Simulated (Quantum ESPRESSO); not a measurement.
**KIO3: 7 runs along one coordinate**

System: KIO3 (5 atoms in the cell).
Method: Kohn-Sham DFT of a periodic cell, PBE, SSSP 1.3 efficiency PBE, no spin polarisation (Quantum ESPRESSO 7.5).

The 7 runs differ only in the geometry, by an even scaling of the cell at fixed fractional positions. The structure derives from an entry of the Crystallography Open Database.

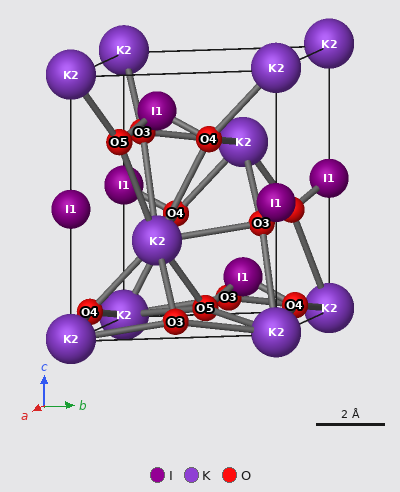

Figure 1. The structure of run 4 (ball-and-stick view of the cell 3 times as large as that of the calculation, set on its symmetry axes, seen slightly off an axis; atoms are numbered from 1 in the order of the input).

**Input of run 4**
```
&CONTROL
  calculation = 'scf'
  prefix = 'pwscf'
  outdir = './tmp'
  pseudo_dir = './pseudo'
  tprnfor = .true.
  tstress = .true.
  disk_io = 'nowf'
/
&SYSTEM
  ibrav = 0
  nat = 5
  ntyp = 3
  ecutwfc = 60
  ecutrho = 480
  nbnd = 25
  occupations = 'smearing'
  smearing = 'fd'
  degauss = 0.00367493
/
&ELECTRONS
  conv_thr = 1d-09
  electron_maxstep = 120
  mixing_beta = 0.5
/
ATOMIC_SPECIES
I    126.9045 I.pbe-n-kjpaw_psl.0.2.UPF
K     39.0983 K.pbe-spn-kjpaw_psl.1.0.0.UPF
O     15.9990 O.pbe-n-kjpaw_psl.0.1.UPF
CELL_PARAMETERS angstrom
   3.1698000000    1.8300848833    2.6414000000
  -3.1698000000    1.8300848833    2.6414000000
   0.0000000000   -3.6601697666    2.6414000000
ATOMIC_POSITIONS crystal
I      0.5000000000    0.5000000000    0.5000000000
K      0.0093000000    0.0093000000    0.0093000000
O      0.1072000000    0.5442000000    0.5442000000
O      0.5442000000    0.5442000000    0.1072000000
O      0.5442000000    0.1072000000    0.5442000000
K_POINTS automatic
6 6 6 0 0 0
```

Command:
```bash
OMP_NUM_THREADS=1 pw.x -in pw.in > pw.out
```

Run 3 differs from it as follows:
```diff
-   3.1698000000    1.8300848833    2.6414000000
-  -3.1698000000    1.8300848833    2.6414000000
-   0.0000000000   -3.6601697666    2.6414000000
+   3.1485255335    1.8178020643    2.6236719491
+  -3.1485255335    1.8178020643    2.6236719491
+   0.0000000000   -3.6356041287    2.6236719491
```

**Results, with one run withheld**

```tsv
run	volume per atom (Å³)	free energy per atom, from the lowest run given (meV)	pressure (GPa)	gap on the mesh (eV)
1	17.284	169.88	20.51	2.94
2	17.652	126.02	17.26	2.93
3	18.020	?	?	?
4	18.387	58.89	11.71	2.90
5	18.755	34.25	9.35	2.88
6	19.123	14.80	7.22	2.86
7	19.491	0.00	5.30	2.84
```

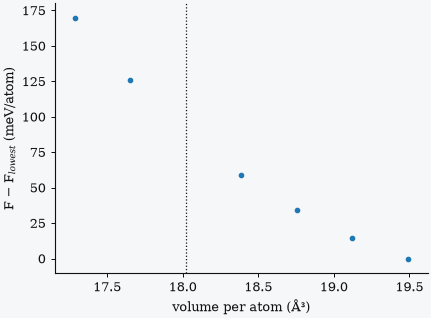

Figure 2. Free energy per atom of the runs given; the dotted line marks run 3.

Fit the runs given and predict run 3.

A cubic polynomial in V^(−2/3) (the Birch–Murnaghan form), fitted to the 6 runs given, misses them by at most 0.02 meV per atom. With x = V^(−2/3) − 0.14337 Å⁻², it reads F = 56.397 + 14091 x + 6.583e+05 x² + 1.512e+06 x³ (meV per atom). At run 3 it gives 89.23 meV per atom, and the run itself gives 89.26. The slope of the fit gives a pressure −dF/dV of 14.58 GPa there, and the run prints 14.34 GPa. The two needn't agree exactly: the fit is approximate, and the printed stress carries an error of its own. The fit has no minimum inside this range. The gap on the mesh goes, without turning, from 2.94 eV in run 1 to 2.84 eV in run 7; run 3 has 2.91 eV. These are gaps of this functional on this mesh, which can miss the band edges; they aren't the measured gap.

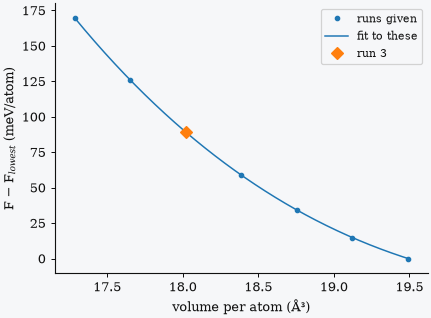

Figure 3. The fit and the withheld run.

**Some lines of the output (run 3)**
```
[...]
     number of k points=    32  Fermi-Dirac smearing, width (Ry)=  0.0037
     total energy              =    -616.13234281 Ry
     total energy              =    -616.63550260 Ry
     total energy              =    -616.72375589 Ry
     total energy              =    -616.72551556 Ry
     total energy              =    -616.72567964 Ry
     total energy              =    -616.72569737 Ry
     total energy              =    -616.72569881 Ry
     total energy              =    -616.72569884 Ry
     the Fermi energy is     5.8915 ev
!    total energy              =    -616.72569886 Ry
     The total energy is F=E-TS. E is the sum of the following terms:
     Computing stress (Cartesian axis) and pressure
          total   stress  (Ry/bohr**3)                   (kbar)     P=      143.40
```

Cost: 7 timed runs behind this (PBE single point; inputs of 5 atoms) took 78 to 82 s of wall time each (median 80 s), on one thread of Arm Neoverse V1. The hosts were shared with other jobs.
